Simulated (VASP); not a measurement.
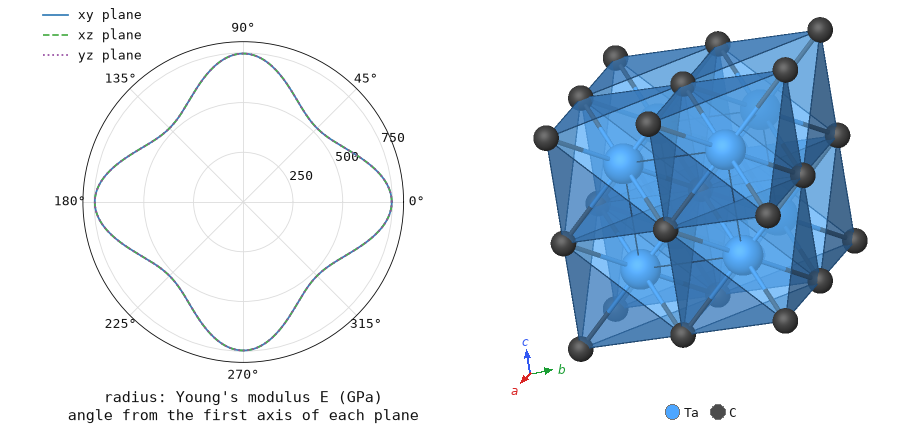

The figure shows the Young's modulus as a function of direction in the xy, xz and yz planes for TaC, space group Fm-3m (No. 225). The cell is drawn beside the plot.

Starting cell:
```xyz
2
Lattice="0.0000 2.2389 2.2389 2.2389 0.0000 2.2389 2.2389 2.2389 0.0000" Properties=species:S:1:pos:R:3 pbc="T T T"
Ta    0.0000    0.0000    0.0000
C     2.2389    2.2389    2.2389
```

Method: plane-wave DFT, no spin polarisation; elastic constants in Voigt order on the axes of the given cell (VASP 6.6.1). Level: PBE.

```csv
setting,value
k mesh,16×16×16
occupations,Gaussian
smearing width,0.1 eV
potentials,"VASP PAW PBE potentials, hard"
wave cutoff,900 eV
```

**How anisotropic is Young's modulus?**

Over all directions E runs from 477 to 746 GPa, a ratio of 1.56.

**What is E along the Cartesian axes and along their diagonal?**

E is 746 GPa along x, y and z alike, and 477 GPa along the body diagonal x + y + z.

Timing: the PBE single point behind this (2 atoms in its input) took 27 min on one MPI rank of Intel Xeon 6975P-C (Granite Rapids). Launch command: `mpirun -np 1 vasp_std > vasp.out`. The host was shared, so the time is rough.
